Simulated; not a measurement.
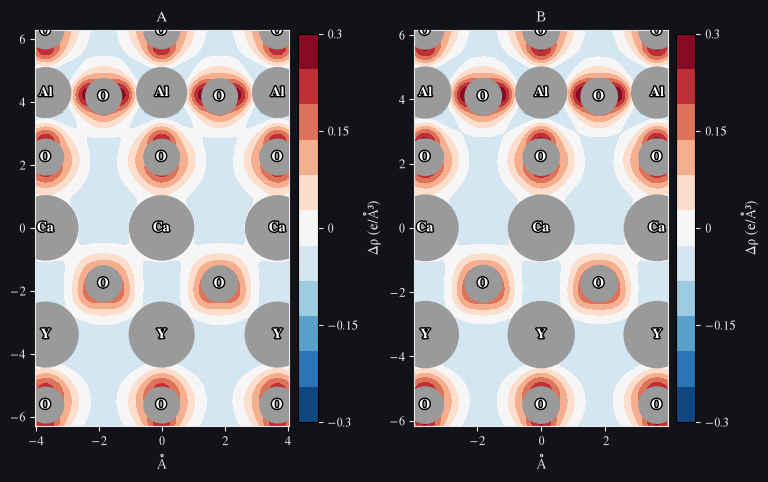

CaYAlO$_{4}$: deformation density on the (100) plane of the conventional cell at two volumes, with the same fractional coordinates and one colour scale. Grey discs cover the cores. Panel B has 94 % of the volume of panel A.

Space group I4mm. The cell comes from a database of computed structures, not from a measurement.

These are results of DFT PBE, scalar-relativistic, plane waves, PAW, not measurements.

### What changes between the database cell and the scaled one?

The pressure is −1 GPa in A and 10 GPa in B. Bader charges in A: Ca +1.54, Y +2.15, Al +2.55 and O −1.60 to −1.51 e; in B: Ca +1.52, Y +2.13, Al +2.56 and O −1.59 to −1.50 e. The rearranged charge is 0.27 e an atom in A and 0.26 e in B.

Run times: 49 s (base cell) and 53 s (scaled cell), on 2 threads of Arm Neoverse N1 (shared host).
